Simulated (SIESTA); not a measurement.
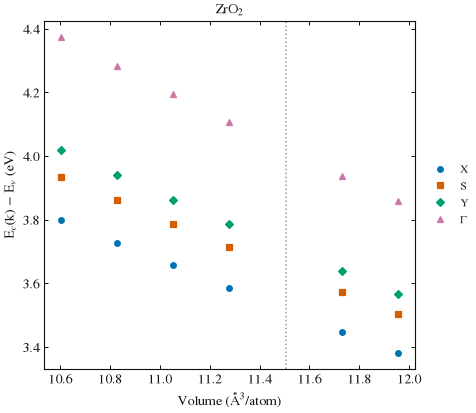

Lowest conduction level at each named k point, counted from the valence-band top at Γ. In reduced coordinates of the cell that was run, X is (0, 0.5, 0), S is (0, 0.5, 0.5) and Y is (0, 0, 0.5). One run is left out (dotted line).

System: ZrO₂, space group Pca2_1, 12 atoms in the cell. The cell is scaled at fixed shape and fractional positions. At 11.28 Å³/atom, a = 5.26 Å, b = 5.07 Å, c = 5.08 Å, α = 90.00°, β = 90.00°, γ = 90.00°. Method: LDA, PseudoDojo 0.4 standard (LDA files), no spin polarisation, no spin-orbit coupling, 4×4×4 k mesh (SIESTA 5.4.2).

| volume | X (eV) | S (eV) | Y (eV) | Γ (eV) |
| --- | --- | --- | --- | --- |
| 10.60 Å³/atom | 3.80 | 3.93 | 4.02 | 4.37 |
| 10.83 Å³/atom | 3.73 | 3.86 | 3.94 | 4.28 |
| 11.05 Å³/atom | 3.66 | 3.79 | 3.86 | 4.20 |
| 11.28 Å³/atom | 3.59 | 3.71 | 3.79 | 4.11 |
| 11.73 Å³/atom | 3.45 | 3.57 | 3.64 | 3.94 |
| 11.96 Å³/atom | 3.38 | 3.50 | 3.56 | 3.86 |

What does the missing run, at 11.50 Å³/atom, give?

Fits through the other points against the logarithm of the volume give 3.52 eV at X, 3.64 eV at S, 3.71 eV at Y and 4.02 eV at Γ (straight lines). The run itself gives 3.52, 3.64, 3.71 and 4.02 eV, within 0.01 eV of the estimates.

What are the deformation potentials dE/d ln V?

Straight lines against ln V have slopes of −3.5 eV at X, −3.6 eV at S, −3.8 eV at Y and −4.3 eV at Γ.

Which of these conduction levels is lowest, and does that change?

The lowest is the one at X, over the whole range, so among these points the gap stays indirect.

The basis of atomic orbitals isn't converged, which shifts gaps and empty levels. LDA, GGA and most meta-GGA functionals understate gaps. The usual form of ZrO2 is monoclinic.

Timing: 7 timed runs behind this (LDA single point; inputs of 12 atoms) took 3.5 to 3.9 min of wall time each (median 3.8 min), on one thread of Arm Neoverse V2. Launch command of the longest: `siesta < ZrO2.fdf > ZrO2.out 2>&1`. The hosts were shared with other jobs, which can slow a run.
